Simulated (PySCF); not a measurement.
## Energy of Sb along an even scaling of the cell

System: Sb (Pm-3m, 1 atom in the cell).
Method: Kohn-Sham DFT of a periodic cell in Gaussian orbitals, PBE, DZVP-MOLOPT-SR/GTH-PBE, no spin polarisation (PySCF 2.14.0).

The 7 runs differ only in the geometry, by an even scaling of the cell at fixed fractional positions. The structure derives from an entry of the Crystallography Open Database.

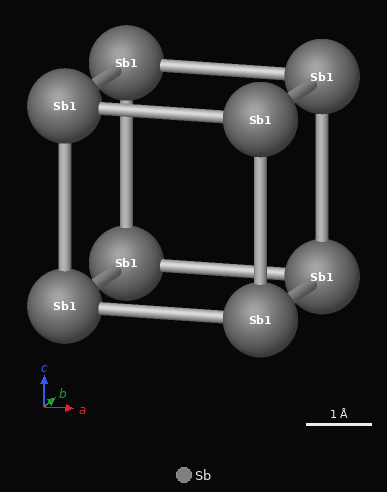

Figure 1. The structure of run 4 (ball-and-stick view of the cell of the calculation, seen slightly off an axis; atoms are numbered from 1 in the order of the input).

**Input of run 4**
```python
import json
import numpy as np
from pyscf.pbc import gto, scf, dft, df

cell = gto.Cell()
cell.a = '''
  3.1600000000    0.0000000000    0.0000000000
  0.0000000000    3.1600000000    0.0000000000
  0.0000000000    0.0000000000    3.1600000000'''
cell.atom = '''
Sb   0.0000000000    0.0000000000    0.0000000000'''
cell.unit = 'A'
cell.basis = 'DZVP-MOLOPT-SR-GTH-q5'
cell.pseudo = 'GTH-PBE-q5'
cell.ke_cutoff = 50  # hartree
cell.exp_to_discard = 0.02
cell.precision = 1e-08
cell.space_group_symmetry = True
cell.symmorphic = False
cell.max_memory = 2940  # MB
cell.verbose = 4
cell.build()

res = {}
kpts = cell.make_kpts([8, 8, 8], space_group_symmetry=True, time_reversal_symmetry=True)
cell.space_group_symmetry = False  # the mesh holds the operations; no search on the supercells of the integral code
mf = dft.KRKS(cell, kpts, xc='pbe')
mf = mf.multigrid_numint()
mf = mf.smearing(sigma=0.00183747, method='fermi')  # hartree
mf.conv_tol = 1e-07
mf.max_cycle = 60

mf.kernel()
res.update(converged=bool(mf.converged), e_tot=mf.e_tot, nelec=cell.nelectron, nao=cell.nao, mesh=list(map(int, cell.mesh)), a=cell.lattice_vectors().tolist(), coords=cell.atom_coords().tolist(),
           mo_energy=[np.real(x).tolist() for x in mf.mo_energy], mo_occ=[np.real(x).tolist() for x in mf.mo_occ])
res.update(e_free=mf.e_free, e_zero=mf.e_zero)
res.update(kpts=kpts.kpts_scaled_ibz.tolist(), weights=kpts.weights_ibz.tolist())
res['parts'] = {k: float(np.real(v)) for k, v in mf.scf_summary.items() if np.isscalar(v)}
json.dump(res, open('results.json', 'w'))
if not mf.converged:
    raise SystemExit('SCF not converged')

print('levels (eV)')
for i, kp in enumerate(res['kpts'][:40]):
    print('k %7.4f %7.4f %7.4f  ' % tuple(kp), ' '.join('%.3f' % (x * 27.211386) for x in res['mo_energy'][i][:8]))

mf = mf.to_khf()  # unfold to the whole mesh
kpts = mf.kpts
# Mulliken populations
dm, s = np.asarray(mf.make_rdm1()), np.asarray(mf.get_ovlp())
sites = cell.aoslice_by_atom()[:, 2:]
tot = np.einsum('kij,kji->i', dm, s).real / len(kpts)
res['mulliken'] = [cell.atom_charge(i) - tot[a0:a1].sum() for i, (a0, a1) in enumerate(sites)]
print('Mulliken charges', np.round(res['mulliken'], 5))

# density of states, Gaussians of 0.15 eV
e = np.asarray(mf.mo_energy).real.reshape(1, -1) * 27.211386
ef = mf.get_fermi()
ef = np.max(ef) * 27.211386
x = np.arange(-15, 10.01, 0.1) + round(ef, 1)
dos = np.exp(-((x[:, None, None] - e) / 0.15) ** 2 / 2).sum(-1).T / (0.15 * np.sqrt(2 * np.pi) * len(kpts)) * 2
res.update(dos_e=x.tolist(), dos=dos.tolist())
for a, b in zip(x[::5], dos.T[::5]):
    print('%8.2f' % a, ' '.join('%9.4f' % y for y in b))

# density on a uniform mesh
grids = dft.gen_grid.UniformGrids(cell)
grids.mesh = [17, 17, 17]
grids.build()
ni = dft.numint.KNumInt()
rho = [ni.get_rho(cell, x, grids, kpts) for x in [dm]]
np.save('rho.npy', np.reshape(rho, (-1, *grids.mesh)))
res['done'] = True
json.dump(res, open('results.json', 'w'))
```

Command:
```bash
OMP_NUM_THREADS=2 python -u run.py > log
```

Run 6 has the same physical settings and fractional positions; its lattice vectors (Å) are:
```
   3.201584    0.000000    0.000000
   0.000000    3.201584    0.000000
   0.000000    0.000000    3.201584
```

**Results, with one run withheld**

| run | volume per atom (Å³) | free energy per atom, from the lowest run given (meV) |
| --- | --- | --- |
| 1 | 29.661 | 5.49 |
| 2 | 30.292 | 0.32 |
| 3 | 30.923 | 0.00 |
| 4 | 31.554 | 4.00 |
| 5 | 32.186 | 11.82 |
| 6 | 32.817 | ? |
| 7 | 33.448 | 37.30 |

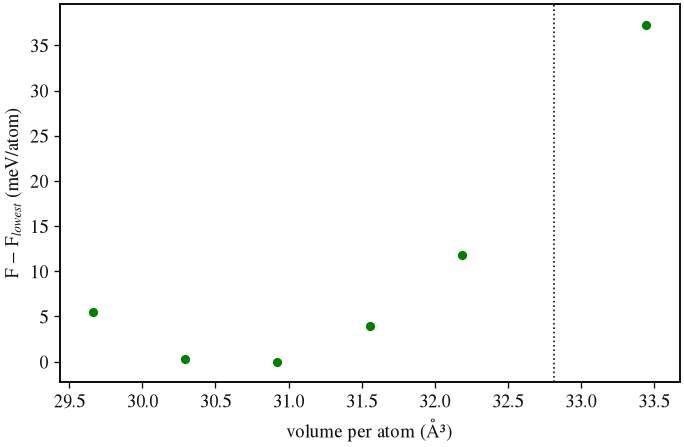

Figure 2. Free energy per atom of the runs given; the dotted line marks run 6.

Estimate the energy of run 6 from the others.

A cubic polynomial in V^(−2/3) (the Birch–Murnaghan form), fitted to the 6 runs given, misses them by at most 0.01 meV per atom. With x = V^(−2/3) − 0.10068 Å⁻², it reads F = 1.9207 − 3267.6 x + 1.1353e+06 x² + 4.1609e+06 x³ (meV per atom). At run 6 it gives 23.05 meV per atom, and the run itself gives 23.05. The fit has its minimum at 30.649 Å³ per atom, where V d²F/dV² gives 55.9 GPa: the bulk modulus at this level, since symmetry fixes the shape and the positions.

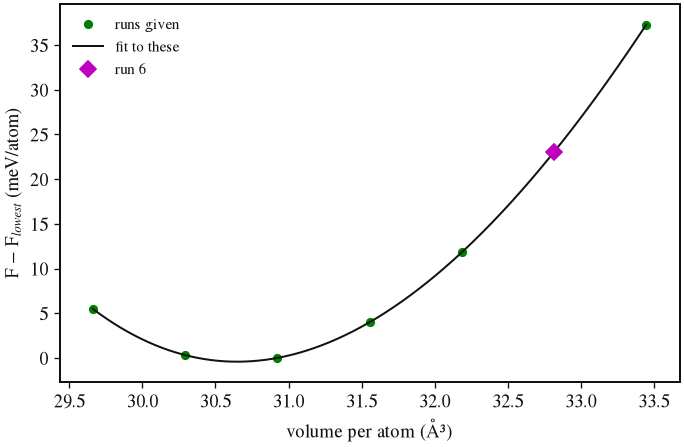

Figure 3. The fit and the withheld run.

**Output, shortened to warnings, some set-up lines, iterations and results (run 6)**
```
k-points in IBZ                         weights
[...]
cycle= 1 E= -5.52741520076517  delta_E= -0.104  |g|= 0.106  |ddm|=   11
cycle= 2 E= -5.52784337566959  delta_E= -0.000428  |g|= 0.0143  |ddm|= 1.24
cycle= 3 E= -5.52785207877664  delta_E= -8.7e-06  |g|= 7.49e-05  |ddm|= 0.134
cycle= 4 E= -5.52785207467915  delta_E= 4.1e-09  |g|= 1.41e-06  |ddm|= 0.000855
    sigma = 0.00183747  Optimized mu = 0.205771629063  entropy = 0.147926918399
nelec by numeric integration = 4.9999999999902105
    Total E(T) = -5.52785207460831  Free energy = -5.52812388588306  E0 = -5.52798798024568
Extra cycle  E= -5.52785207460831  delta_E= 7.08e-11  |g|= 1.07e-07  |ddm|= 1.48e-05
converged SCF energy = -5.52785207460831
levels (eV)
k  0.0000  0.0000  0.0000   -5.969 8.747 8.747 8.747 13.129 13.129 24.060 26.523
k  0.5000  0.0000  0.0000   -3.904 0.672 10.435 10.435 14.816 18.284 18.284 19.110
k  0.5000  0.5000  0.0000   -1.735 2.529 2.529 9.821 12.068 19.111 19.990 19.990
k  0.5000  0.5000  0.5000   0.650 4.256 4.256 4.256 11.503 11.503 11.503 33.802
k  0.6250  0.0000  0.0000   -4.392 1.650 10.100 10.100 14.544 17.761 19.097 19.097
k  0.6250  0.5000  0.0000   -2.265 2.132 3.544 10.570 11.753 18.375 19.715 20.833
k  0.6250  0.5000  0.5000   0.029 3.903 3.903 5.359 11.238 12.323 12.323 30.603
k  0.6250  0.6250  0.0000   -2.776 3.028 3.241 11.331 11.430 17.886 20.464 20.602
k  0.6250  0.6250  0.5000   -0.549 3.537 4.760 5.194 11.927 12.125 13.170 29.498
k  0.6250  0.6250  0.6250   -1.098 4.405 4.405 4.949 12.732 12.896 12.896 29.195
k  0.7500  0.0000  0.0000   -5.201 3.893 9.452 9.452 13.924 16.211 19.969 21.251
k  0.7500  0.5000  0.0000   -3.115 1.411 5.815 11.127 12.638 17.080 19.088 23.035
k  0.7500  0.5000  0.5000   -0.897 3.236 3.236 7.686 10.626 14.517 14.517 25.498
k  0.7500  0.6250  0.0000   -3.609 2.393 5.402 10.796 13.285 16.946 19.876 22.504
k  0.7500  0.6250  0.5000   -1.442 2.851 4.255 7.313 11.361 14.210 15.372 24.969
k  0.7500  0.6250  0.6250   -1.966 3.736 3.979 6.917 12.131 15.002 15.038 24.502
k  0.7500  0.7500  0.0000   -4.425 4.499 4.801 10.152 14.477 16.916 21.559 21.685
k  0.7500  0.7500  0.5000   -2.307 2.144 6.247 6.893 13.030 14.001 17.508 23.212
k  0.7500  0.7500  0.6250   -2.811 3.128 5.887 6.434 13.906 14.632 17.119 22.955
k  0.7500  0.7500  0.7500   -3.638 5.211 5.211 5.799 15.649 16.657 16.657 22.346
k  0.8750  0.0000  0.0000   -5.777 6.698 8.936 8.936 13.353 14.825 18.412 24.194
k  0.8750  0.5000  0.0000   -3.709 0.867 8.575 10.621 15.536 15.928 18.510 20.330
k  0.8750  0.5000  0.5000   -1.522 2.717 2.717 10.050 10.398 17.600 17.600 21.132
k  0.8750  0.6250  0.0000   -4.196 1.845 8.177 10.287 15.220 16.479 19.312 19.645
k  0.8750  0.6250  0.5000   -2.055 2.322 3.733 10.032 10.790 17.298 18.346 20.656
k  0.8750  0.6250  0.6250   -2.569 3.216 3.436 9.642 11.547 17.892 18.118 20.260
k  0.8750  0.7500  0.0000   -5.005 4.088 7.452 9.639 14.686 16.882 19.289 21.440
k  0.8750  0.7500  0.5000   -2.909 1.604 5.998 9.346 12.827 16.707 19.127 20.627
k  0.8750  0.7500  0.6250   -3.406 2.587 5.590 8.940 13.568 17.323 18.904 20.252
[...]
```

Timing: 7 timed runs behind this took 6.3 to 8.1 s of wall time each (median 6.7 s), on 2 threads of Intel Xeon Platinum 8488C (Sapphire Rapids). The hosts were shared with other jobs, which can slow a run.
